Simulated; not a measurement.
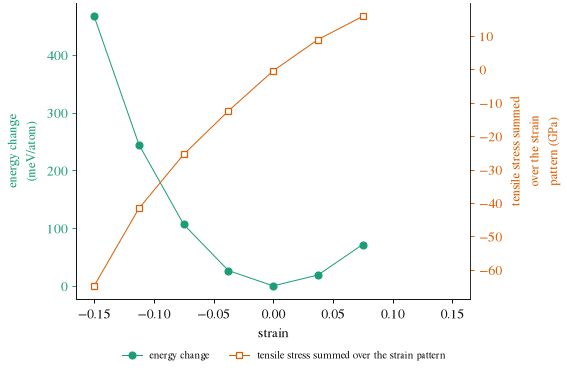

Plotted: energy change and tensile stress summed over the strain pattern against strain for Ta, space group Im-3m (No. 229).

The given structure:
```
CELL_PARAMETERS angstrom
-1.65128 1.65128 1.65128
1.65128 -1.65128 1.65128
1.65128 1.65128 -1.65128
ATOMIC_POSITIONS crystal
Ta 0.00000 0.00000 0.00000
```

Computed with an electronic-structure code: homogeneous strain of a crystal along one Voigt pattern with engineering shear, fractional coordinates fixed, by plane-wave density functional theory with PAW datasets, free energies less that of the undisturbed cell; scalar-relativistic. Level: r2SCAN, no spin polarisation.

| setting | value |
| --- | --- |
| wave cutoff | 500 eV |
| k mesh | 20×20×20 |
| occupations | Gaussian |
| smearing width | 0.15 eV |
| k shift | (0, 0, 0) (mesh steps) |
| start | as given |
| strain pattern | (0, 0, 1, 0, 0, 0) (xx yy zz yz xz xy with engineering shear) |

The points at strain 0.1125, 0.1312 and 0.1500 are left out of the plot. What values does the calculation give there?

| strain | energy change (meV/atom) | tensile stress summed over the strain pattern (GPa) |
| --- | --- | --- |
| 0.1125 | 150 | 21.0 |
| 0.1312 | 196 | 23.3 |
| 0.1500 | 248 | 25.3 |

Keep in mind: reference crystal is not relaxed.

Timing: 10 of the runs behind this (r2SCAN single point) needed 4.9 to 9.1 s of wall time each (median 5.8 s), on one thread of Arm Neoverse V1 (where recorded). Launch command of the longest: `dft run input.yaml --threads 1 --pin off --max-ram 2560MiB --backend cpu --events-out ev --progress --plain --runs-dir out`. Some hosts were shared, and the program was a development build.
